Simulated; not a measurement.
Geometry relaxation, with input and output: C$_{16}$H (part 1 of 3)

C$_{16}$H (slab, 17 atoms in the cell), computed with DFT r2SCAN, scalar-relativistic, plane waves, PAW, no spin polarisation.

The structure derives from a Materials Project entry. The input holds or restrains some coordinates. Figures and captions count atoms from 1; the log counts them from 0 in places.

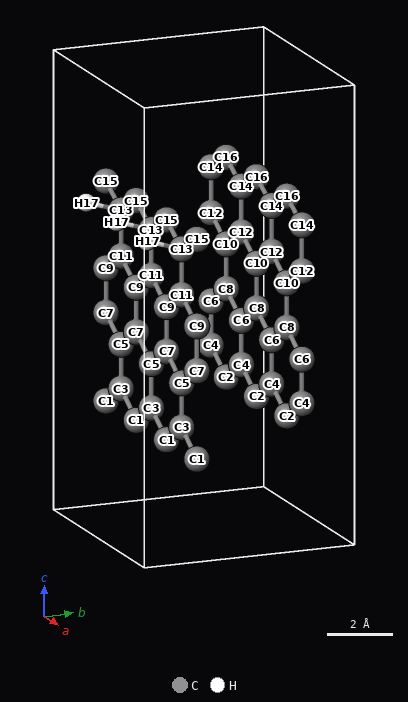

Figure 1. The input geometry (ball-and-stick view of the 3 × 1 repeat of the cell, with the vacuum cut short, seen slightly off an axis; atoms are numbered from 1 in the order of the input). An atom can appear more than once, as a periodic image. Near neighbours in the periodic cell (some may lie outside the picture): C has 2 C at 1.37 to 1.42 Å; C has 3 C at 1.37 to 1.47 Å; C has 3 C at 1.38 to 1.47 Å and 1 H at 1.23 Å; H has 1 C at 1.23 Å.

## Results in brief

| quantity | value |
| --- | --- |
| outcome | converged under the restraints of the input |
| electrons treated | 65 |
| free energy | −4031.9491 eV |
| work function, top face | 4.52 eV |
| work function, bottom face | 6.94 eV |
| Fermi energy | −1.984 eV |
| gap on the k-point mesh | none (metallic) |
| final volume | 463.33 Å³ |
| work function (upper face) | 4.52 eV |
| largest force (length of the vector) at the end, held atoms and coordinates included | 3.302 eV/Å |
| hardware | 2 threads of Intel Xeon @ 2.50GHz (Skylake/Cascade Lake), 192 GiB of memory available, shared host |
| wall time | 34 min (CPU time 66 min) |
| peak memory | 1.9 GiB |

## Remarks

The program warns: the exchange-correlation potential is rough where the density is thin.

## Input file
```yaml
crystal:
  lattice:
    - [2.4557922028, 0.0, 0.0]
    - [0.0, 7.0404094286, 0.0]
    - [0.0, 0.0, 26.7981875914]
  atoms:
    - { symbol: C, position: [0.0, 0.25, 0.3171856294] }
    - { symbol: C, position: [0.5, 0.75, 0.3436398866] }
    - { symbol: C, position: [0.5, 0.25, 0.3436398866] }
    - { symbol: C, position: [0.0, 0.75, 0.3700941437] }
    - { symbol: C, position: [0.5, 0.25, 0.3965484008] }
    - { symbol: C, position: [0.0, 0.75, 0.4230026579] }
    - { symbol: C, position: [0.0, 0.25, 0.4230026579] }
    - { symbol: C, position: [0.5, 0.75, 0.4494569151] }
    - { symbol: C, position: [0.0, 0.25, 0.4764168343] }
    - { symbol: C, position: [0.5, 0.75, 0.5029263512] }
    - { symbol: C, position: [0.5, 0.25, 0.5023174894] }
    - { symbol: C, position: [0.0, 0.75, 0.528837409] }
    - { symbol: C, position: [0.5, 0.25, 0.5572515472] }
    - { symbol: C, position: [0.0, 0.75, 0.5838232343] }
    - { symbol: C, position: [0.0, 0.25, 0.5804301131] }
    - { symbol: C, position: [0.5, 0.75, 0.6067561535] }
    - { symbol: H, position: [0.5, 0.0833333333, 0.5709328353] }
basis:
  ecutwfc: 500
kpoints:
  mp_grid: { grid: [12, 4, 1] }
hamiltonian:
  xc: r2scan
scf:
  occupations: { method: gaussian, width: 0.1 }
output:
  forces: true
  eigenvalues: true
  write_density: true
  write_potential: true
  elf: true
  volumetric_format: npy
relax:
  adjacent_minimum: "off"
  f_tol: 0.03
  max_steps: 70
  constraints: [{ sites: [0, 1, 2, 3, 4, 5, 6, 7] }]
efield:
  axis: 3
  dipole_correction: true
```

Run as:
```bash
dft run input.yaml --threads 2 --pin off --max-ram 5120MiB --backend cpu --events-out ev --progress --plain --runs-dir out
```

## Output
```
Engine: dft, x86_64-unknown-linux-gnu
Pseudopotentials: kind: paw
Pseudopotential: C, paw, valence charge 4, recommended cutoff 500 eV (meta_gga), C.paw
Pseudopotential: H, paw, valence charge 1, recommended cutoff 500 eV (meta_gga), H.paw
Functional definition: r2SCAN
  parameter k0 = 0.174
  parameter k1 = 0.065
  parameter a1 = 4.9479
  exchange = r2scan_x(k0 = k0, k1 = k1, a1 = a1)
  correlation = r2scan_c
Crystal: 17 atoms, lattice volume = 463.335 Å³
Basis set: ecut = 500 eV, 11845 PW (Γ), exchange–correlation on 72×216×800 points (64 copies of the dense FFT grid, shifted against one another)
Bands: 50, of which v1, the nominal top of the filled ones, is band 33 counted from 1 (32 counted from 0)
Symmetry: 2 space group operations
Space group: Pm (ITA 6), of the structure as read, at distance tolerance 7.7e-5 Å
k-points: 21 of 48 (time reversal used)
Non-local potential: C, projectors of the file, l = 0: 2, l = 1: 2, l = 2: 1
Non-local potential: H, projectors of the file, l = 0: 2, l = 1: 1
PAW form: soft (Blöchl's): semilocal exchange-correlation on the pseudo side does not see the compensation charge
PAW frozen core: C, regenerated for the run's functional (the file was generated under x = pbe(κ = 0.804, μ = 0.2195149727645171), c = pbe(β = 0.06672455060314922))
PAW one-centre angular grid: C, 302 points (default); XC on 239 of its mesh's 2573 points in the sphere
PAW one-centre angular grid: H, 302 points (default); XC on 160 Gauss nodes
Initial density: superposition of atomic densities (neutral atoms: chi_scale 0, normalization atom), corrected by the library's trained network
Initial wavefunctions: pseudopotential atomic-orbital guess
Functional: x = r2scan, c = r2scan; τ floored in thin density (d = 2e-4 eV/Å³)
SCF iter   1: F=—  HF=-4027.041552 eV  |F-HF|=—  |Δ(HF+E_count)|=         —  Δρ=2.22e-2  dr2=1.60e1  dr2_τ=2.94e0  ethr=1.77e-3  p=0.015 e·Å  D=5.76e-3 V/Å  ΔV_dip=-0.15 eV  dr2_dipole=6.27e0  V_vac-E_F(+/−)=7.40/7.55 eV  ⟨swp⟩=13.3  Hψ=7424  notcnv=0  defer=144
efield: sawtooth ramp at fractional position 0.9120 (placed from the atoms, in the widest stretch of the axis that holds none; the zero of the levels goes with the place), width 0.1000; the density the first Hamiltonian is built on has a dipole p = 0.015 e·Å; the dipole correction subtracts the counter field D = 5.76e-3 V/Å, which shifts the + side's vacuum level by -0.15 eV against the − side's; the planar-averaged density in the ramp window peaks in size at 2.7e-5 e/Å³
preconditioner: auto → LDOS  [metal: Δε(μ)=0.007 eV  Ē_g=14.833 eV  σ=0.100 eV  W_gap=0.04  n_scr=60 (ndim 8)  ℏωp=13.9 eV  f_vac=0.613  D(μ)=10.22/eV (n_scr^D=60)  β→1.0]
SCF iter   2: F=—  HF=-4027.107690 eV  |F-HF|=—  |Δ(HF+E_count)|=   6.61e-2  Δρ=1.22e-2  dr2=2.40e0  dr2_τ=1.35e-1  ethr=1.77e-3  p=0.050 e·Å  D=1.95e-2 V/Å  ΔV_dip=-0.52 eV  dr2_dipole=1.60e-1  V_vac-E_F(+/−)=6.76/7.28 eV  ⟨swp⟩=2.7  Hψ=1797  notcnv=0  defer=213
SCF iter   3: F=—  HF=-4027.050809 eV  |F-HF|=—  |Δ(HF+E_count)|=   5.69e-2  Δρ=5.19e-3  dr2=2.88e-1  dr2_τ=2.07e-2  ethr=1.77e-3  p=0.034 e·Å  D=1.31e-2 V/Å  ΔV_dip=-0.35 eV  dr2_dipole=2.70e-2  V_vac-E_F(+/−)=6.78/7.13 eV  ⟨swp⟩=2.0  Hψ=916  notcnv=0  defer=213
SCF iter   4: F=—  HF=-4027.047688 eV  |F-HF|=—  |Δ(HF+E_count)|=   3.12e-3  Δρ=3.47e-3  dr2=1.36e-1  dr2_τ=2.83e-3  ethr=4.43e-4  p=0.030 e·Å  D=1.16e-2 V/Å  ΔV_dip=-0.31 eV  dr2_dipole=1.64e-2  V_vac-E_F(+/−)=6.71/7.02 eV  ⟨swp⟩=1.5  Hψ=972  notcnv=0  defer=213
SCF iter   5: F=—  HF=-4027.041015 eV  |F-HF|=—  |Δ(HF+E_count)|=   6.67e-3  Δρ=1.67e-3  dr2=2.40e-2  dr2_τ=1.63e-3  ethr=2.10e-4  p=0.027 e·Å  D=1.05e-2 V/Å  ΔV_dip=-0.28 eV  dr2_dipole=2.48e-3  V_vac-E_F(+/−)=6.66/6.94 eV  ⟨swp⟩=2.4  Hψ=1427  notcnv=0  defer=209
SCF iter   6: F=—  HF=-4027.039263 eV  |F-HF|=—  |Δ(HF+E_count)|=   1.75e-3  Δρ=6.94e-4  dr2=5.41e-3  dr2_τ=6.39e-5  ethr=3.69e-5  p=0.025 e·Å  D=9.77e-3 V/Å  ΔV_dip=-0.26 eV  dr2_dipole=1.06e-3  V_vac-E_F(+/−)=6.65/6.91 eV  ⟨swp⟩=2.2  Hψ=1412  notcnv=0  defer=200
SCF iter   7: F=—  HF=-4027.039122 eV  |F-HF|=—  |Δ(HF+E_count)|=   1.40e-4  Δρ=4.24e-4  dr2=2.56e-3  dr2_τ=1.91e-5  ethr=8.32e-6  p=0.026 e·Å  D=1.00e-2 V/Å  ΔV_dip=-0.27 eV  dr2_dipole=7.18e-4  V_vac-E_F(+/−)=6.65/6.92 eV  ⟨swp⟩=1.8  Hψ=935  notcnv=0  defer=200
SCF iter   8: F=—  HF=-4027.039150 eV  |F-HF|=—  |Δ(HF+E_count)|=   2.77e-5  Δρ=2.15e-4  dr2=5.76e-4  dr2_τ=1.99e-5  ethr=3.94e-6  p=0.027 e·Å  D=1.06e-2 V/Å  ΔV_dip=-0.28 eV  dr2_dipole=9.88e-5  V_vac-E_F(+/−)=6.66/6.94 eV  ⟨swp⟩=1.7  Hψ=1116  notcnv=0  defer=200
SCF iter   9: F=—  HF=-4027.039150 eV  |F-HF|=—  |Δ(HF+E_count)|=   1.34e-7  Δρ=8.67e-5  dr2=6.31e-5  dr2_τ=3.42e-6  ethr=8.87e-7  p=0.027 e·Å  D=1.07e-2 V/Å  ΔV_dip=-0.29 eV  dr2_dipole=4.21e-6  V_vac-E_F(+/−)=6.66/6.95 eV  ⟨swp⟩=2.1  Hψ=1305  notcnv=0  defer=200
SCF iter  10: F=—  HF=-4027.039151 eV  |F-HF|=—  |Δ(HF+E_count)|=   1.23e-6  Δρ=5.81e-5  dr2=2.76e-5  dr2_τ=4.63e-7  ethr=3.46e-8  p=0.028 e·Å  D=1.08e-2 V/Å  ΔV_dip=-0.29 eV  dr2_dipole=1.55e-7  V_vac-E_F(+/−)=6.66/6.95 eV  ⟨swp⟩=32.1  Hψ=12450  notcnv=0
SCF iter  11: F=-4027.039148 eV  HF=-4027.039151 eV  |F-HF|=3.39e-6  |Δ(HF+E_count)|=   4.75e-7  Δρ=2.98e-5  dr2=6.98e-6  dr2_τ=2.02e-7  ethr=3.46e-8  p=0.028 e·Å  D=1.09e-2 V/Å  ΔV_dip=-0.29 eV  dr2_dipole=2.88e-7  V_vac-E_F(+/−)=6.66/6.95 eV  ⟨swp⟩=17.7  Hψ=8865  notcnv=0
SCF 1 converged in 11 iterations: F = -4027.039148 eV  dr2 = 6.98e-6
  greatest PAW one-centre occupation: 0.717 electrons in one spin orbital (limit 2), on the C atom at site 15 (counted from 0), in its partial waves of l = 0
relax step   1: F+E_penalty+E_count = -4027.03914807 eV  Δ(F+E_penalty+E_count) = +0.000e0 eV  max|allowed force component| = 3.481e0 eV/Å  Δτ_max = 0.0000 Å  (11 SCF iters, dr2 threshold 2.25e-5 eV, accepted)
Initial density: handed on by an earlier stage of this run
Initial wavefunctions: those handed on with the density
iter 1 solved again at ethr=3.06e-4 eV; its pass at ethr=3.10e-3 eV (dr2=1.99e-1 eV) is discarded
SCF iter   1: F=—  HF=-4027.318364 eV  |F-HF|=—  |Δ(HF+E_count)|=         —  Δρ=8.14e-3  dr2=2.29e-1  dr2_τ=1.16e-1  ethr=3.06e-4  p=0.028 e·Å  D=1.09e-2 V/Å  ΔV_dip=-0.29 eV  dr2_dipole=3.31e-2  V_vac-E_F(+/−)=6.67/6.96 eV  ⟨swp⟩=1.2  Hψ=3896  notcnv=0  defer=198
efield: sawtooth ramp at fractional position 0.9120 (handed on by an earlier solve), width 0.1000; the density the first Hamiltonian is built on has a dipole p = 0.028 e·Å; the dipole correction subtracts the counter field D = 1.09e-2 V/Å, which shifts the + side's vacuum level by -0.29 eV against the − side's; the planar-averaged density in the ramp window peaks in size at 1.8e-7 e/Å³
eigensolver tolerance schedule calibrated: the retry pair's looser diagonalisation under-reported the residual by θ = 0.13 (0.13/decade); ethr = c·dr2/N_el runs at the constant in force after the calibration composes with the one it found (an armed cap, an earlier calibration), c = 5.7e-2
preconditioner: auto → LDOS  [metal: Δε(μ)=0.009 eV  Ē_g=14.816 eV  σ=0.100 eV  W_gap=0.05  n_scr=60 (ndim 8)  ℏωp=13.9 eV  f_vac=0.617  D(μ)=11.11/eV (n_scr^D=68)  β→1.0]
SCF iter   2: F=—  HF=-4027.334374 eV  |F-HF|=—  |Δ(HF+E_count)|=   1.60e-2  Δρ=5.38e-3  dr2=6.39e-1  dr2_τ=6.11e-3  ethr=2.03e-4  p=0.013 e·Å  D=5.08e-3 V/Å  ΔV_dip=-0.14 eV  dr2_dipole=1.87e-1  V_vac-E_F(+/−)=6.78/6.92 eV  ⟨swp⟩=2.0  Hψ=1673  notcnv=0  defer=198  recentre
SCF iter   3: F=—  HF=-4027.323496 eV  |F-HF|=—  |Δ(HF+E_count)|=   1.09e-2  Δρ=1.38e-3  dr2=1.48e-2  dr2_τ=2.07e-3  ethr=2.03e-4  p=0.018 e·Å  D=6.95e-3 V/Å  ΔV_dip=-0.19 eV  dr2_dipole=4.61e-3  V_vac-E_F(+/−)=6.76/6.94 eV  ⟨swp⟩=2.0  Hψ=1009  notcnv=0  defer=198
SCF iter   4: F=—  HF=-4027.325919 eV  |F-HF|=—  |Δ(HF+E_count)|=   2.42e-3  Δρ=5.39e-4  dr2=3.22e-3  dr2_τ=6.64e-5  ethr=1.31e-5  p=0.013 e·Å  D=5.05e-3 V/Å  ΔV_dip=-0.14 eV  dr2_dipole=3.66e-4  V_vac-E_F(+/−)=6.80/6.93 eV  ⟨swp⟩=2.0  Hψ=1440  notcnv=0  defer=201
SCF iter   5: F=—  HF=-4027.325980 eV  |F-HF|=—  |Δ(HF+E_count)|=   6.06e-5  Δρ=2.90e-4  dr2=2.29e-3  dr2_τ=2.35e-5  ethr=2.85e-6  p=0.010 e·Å  D=4.02e-3 V/Å  ΔV_dip=-0.11 eV  dr2_dipole=5.36e-4  V_vac-E_F(+/−)=6.82/6.93 eV  ⟨swp⟩=2.1  Hψ=1362  notcnv=0  defer=202
SCF iter   6: F=—  HF=-4027.325970 eV  |F-HF|=—  |Δ(HF+E_count)|=   9.13e-6  Δρ=1.16e-4  dr2=1.27e-4  dr2_τ=3.47e-6  ethr=2.03e-6  p=0.009 e·Å  D=3.44e-3 V/Å  ΔV_dip=-0.09 eV  dr2_dipole=1.06e-5  V_vac-E_F(+/−)=6.84/6.93 eV  ⟨swp⟩=1.2  Hψ=853  notcnv=0  defer=202
SCF iter   7: F=-4027.325954 eV  HF=-4027.325980 eV  |F-HF|=2.63e-5  |Δ(HF+E_count)|=   9.96e-6  Δρ=5.04e-5  dr2=2.87e-5  dr2_τ=4.68e-7  ethr=8.84e-8  p=0.008 e·Å  D=3.06e-3 V/Å  ΔV_dip=-0.08 eV  dr2_dipole=6.28e-6  V_vac-E_F(+/−)=6.85/6.93 eV  ⟨swp⟩=27.4  Hψ=11497  notcnv=0
SCF 2 converged in 7 iterations: F = -4027.325954 eV  dr2 = 2.87e-5
relax step   2: F+E_penalty+E_count = -4027.32595417 eV  Δ(F+E_penalty+E_count) = -2.868e-1 eV  max|allowed force component| = 2.637e0 eV/Å  Δτ_max = 0.1511 Å  (7 SCF iters, dr2 threshold 1.00e-4 eV, accepted)
[... from here on the SCF iterations and repeated set-up lines of each step are left out, up to the last step ...]
SCF 3 converged in 7 iterations: F = -4027.500071 eV  dr2 = 5.80e-5
relax step   3: F+E_penalty+E_count = -4027.50007067 eV  Δ(F+E_penalty+E_count) = -1.741e-1 eV  max|allowed force component| = 9.286e-1 eV/Å  Δτ_max = 0.1948 Å  (7 SCF iters, dr2 threshold 1.00e-4 eV, accepted)
SCF 4 converged in 6 iterations: F = -4027.533060 eV  dr2 = 4.39e-5
relax step   4: F+E_penalty+E_count = -4027.53306038 eV  Δ(F+E_penalty+E_count) = -3.299e-2 eV  max|allowed force component| = 5.032e-1 eV/Å  Δτ_max = 0.0787 Å  (6 SCF iters, dr2 threshold 1.00e-4 eV, accepted)
SCF 5 converged in 8 iterations: F = -4027.551369 eV  dr2 = 3.05e-5
relax step   5: F+E_penalty+E_count = -4027.55136935 eV  Δ(F+E_penalty+E_count) = -1.831e-2 eV  max|allowed force component| = 1.165e-1 eV/Å  Δτ_max = 0.1697 Å  (8 SCF iters, dr2 threshold 3.14e-5 eV, accepted)
SCF 6 converged in 12 iterations: F = -4027.569453 eV  dr2 = 4.66e-8
relax step   6: F+E_penalty+E_count = -4027.56945266 eV  Δ(F+E_penalty+E_count) = -1.808e-2 eV  max|allowed force component| = 1.778e-1 eV/Å  Δτ_max = 0.1982 Å  (12 SCF iters, accepted)
SCF 7 converged in 10 iterations: F = -4027.593720 eV  dr2 = 4.92e-7
relax step   7: F+E_penalty+E_count = -4027.59371954 eV  Δ(F+E_penalty+E_count) = -2.427e-2 eV  max|allowed force component| = 3.391e-1 eV/Å  Δτ_max = 0.1902 Å  (10 SCF iters, dr2 threshold 1.98e-6 eV, accepted)
SCF 8 converged in 9 iterations: F = -4027.638480 eV  dr2 = 7.32e-6
relax step   8: F+E_penalty+E_count = -4027.63847968 eV  Δ(F+E_penalty+E_count) = -4.476e-2 eV  max|allowed force component| = 5.899e-1 eV/Å  Δτ_max = 0.1939 Å  (9 SCF iters, dr2 threshold 1.00e-4 eV, accepted)
SCF 9 converged in 9 iterations: F = -4027.739906 eV  dr2 = 3.59e-5
relax step   9: F+E_penalty+E_count = -4027.73990610 eV  Δ(F+E_penalty+E_count) = -1.014e-1 eV  max|allowed force component| = 1.057e0 eV/Å  Δτ_max = 0.1933 Å  (9 SCF iters, dr2 threshold 1.00e-4 eV, accepted)
SCF 10 converged in 9 iterations: F = -4028.021426 eV  dr2 = 7.59e-5
relax step  10: F+E_penalty+E_count = -4028.02142590 eV  Δ(F+E_penalty+E_count) = -2.815e-1 eV  max|allowed force component| = 2.210e0 eV/Å  Δτ_max = 0.1941 Å  (9 SCF iters, dr2 threshold 1.00e-4 eV, accepted)
SCF 11 converged in 9 iterations: F = -4028.676131 eV  dr2 = 7.20e-5
relax step  11: F+E_penalty+E_count = -4028.67613144 eV  Δ(F+E_penalty+E_count) = -6.547e-1 eV  max|allowed force component| = 3.792e0 eV/Å  Δτ_max = 0.1940 Å  (9 SCF iters, dr2 threshold 1.00e-4 eV, accepted)
SCF 12 converged in 10 iterations: F = -4029.726506 eV  dr2 = 6.81e-5
relax step  12: F+E_penalty+E_count = -4029.72650650 eV  Δ(F+E_penalty+E_count) = -1.050e0 eV  max|allowed force component| = 3.858e0 eV/Å  Δτ_max = 0.1942 Å  (10 SCF iters, dr2 threshold 1.00e-4 eV, accepted)
SCF 13 converged in 8 iterations: F = -4030.508079 eV  dr2 = 6.38e-5
relax step  13: F+E_penalty+E_count = -4030.50807867 eV  Δ(F+E_penalty+E_count) = -7.816e-1 eV  max|allowed force component| = 2.998e0 eV/Å  Δτ_max = 0.1948 Å  (8 SCF iters, dr2 threshold 1.00e-4 eV, accepted)
SCF 14 converged in 8 iterations: F = -4030.987831 eV  dr2 = 1.81e-5
relax step  14: F+E_penalty+E_count = -4030.98783138 eV  Δ(F+E_penalty+E_count) = -4.798e-1 eV  max|allowed force component| = 1.636e0 eV/Å  Δτ_max = 0.1949 Å  (8 SCF iters, dr2 threshold 1.00e-4 eV, accepted)
SCF 15 converged in 7 iterations: F = -4031.268818 eV  dr2 = 3.84e-5
relax step  15: F+E_penalty+E_count = -4031.26881802 eV  Δ(F+E_penalty+E_count) = -2.810e-1 eV  max|allowed force component| = 8.555e-1 eV/Å  Δτ_max = 0.1949 Å  (7 SCF iters, dr2 threshold 1.00e-4 eV, accepted)
SCF 16 converged in 6 iterations: F = -4031.458154 eV  dr2 = 1.97e-5
relax step  16: F+E_penalty+E_count = -4031.45815438 eV  Δ(F+E_penalty+E_count) = -1.893e-1 eV  max|allowed force component| = 5.702e-1 eV/Å  Δτ_max = 0.1948 Å  (6 SCF iters, dr2 threshold 1.00e-4 eV, accepted)
SCF 17 converged in 6 iterations: F = -4031.586486 eV  dr2 = 1.24e-5
relax step  17: F+E_penalty+E_count = -4031.58648608 eV  Δ(F+E_penalty+E_count) = -1.283e-1 eV  max|allowed force component| = 5.782e-1 eV/Å  Δτ_max = 0.1986 Å  (6 SCF iters, dr2 threshold 8.89e-5 eV, accepted)
SCF 18 converged in 6 iterations: F = -4031.669734 eV  dr2 = 4.11e-5
relax step  18: F+E_penalty+E_count = -4031.66973403 eV  Δ(F+E_penalty+E_count) = -8.325e-2 eV  max|allowed force component| = 2.894e-1 eV/Å  Δτ_max = 0.1949 Å  (6 SCF iters, dr2 threshold 1.00e-4 eV, accepted)
SCF 19 converged in 8 iterations: F = -4031.724836 eV  dr2 = 1.29e-5
relax step  19: F+E_penalty+E_count = -4031.72483553 eV  Δ(F+E_penalty+E_count) = -5.510e-2 eV  max|allowed force component| = 2.154e-1 eV/Å  Δτ_max = 0.2000 Å  (8 SCF iters, dr2 threshold 2.10e-5 eV, accepted)
SCF 20 converged in 7 iterations: F = -4031.766723 eV  dr2 = 9.90e-6
relax step  20: F+E_penalty+E_count = -4031.76672266 eV  Δ(F+E_penalty+E_count) = -4.189e-2 eV  max|allowed force component| = 1.808e-1 eV/Å  Δτ_max = 0.1945 Å  (7 SCF iters, dr2 threshold 1.16e-5 eV, accepted)
SCF 21 converged in 8 iterations: F = -4031.800963 eV  dr2 = 8.32e-6
relax step  21: F+E_penalty+E_count = -4031.80096281 eV  Δ(F+E_penalty+E_count) = -3.424e-2 eV  max|allowed force component| = 1.638e-1 eV/Å  Δτ_max = 0.1941 Å  (8 SCF iters, dr2 threshold 1.81e-5 eV, accepted)
SCF 22 converged in 7 iterations: F = -4031.831932 eV  dr2 = 1.24e-5
relax step  22: F+E_penalty+E_count = -4031.83193224 eV  Δ(F+E_penalty+E_count) = -3.097e-2 eV  max|allowed force component| = 1.126e-1 eV/Å  Δτ_max = 0.1929 Å  (7 SCF iters, dr2 threshold 1.89e-5 eV, accepted)
SCF 23 converged in 9 iterations: F = -4031.860335 eV  dr2 = 5.40e-6
relax step  23: F+E_penalty+E_count = -4031.86033480 eV  Δ(F+E_penalty+E_count) = -2.840e-2 eV  max|allowed force component| = 9.345e-2 eV/Å  Δτ_max = 0.1970 Å  (9 SCF iters, dr2 threshold 5.99e-6 eV, accepted)
SCF 24 converged in 9 iterations: F = -4031.884789 eV  dr2 = 2.50e-6
```
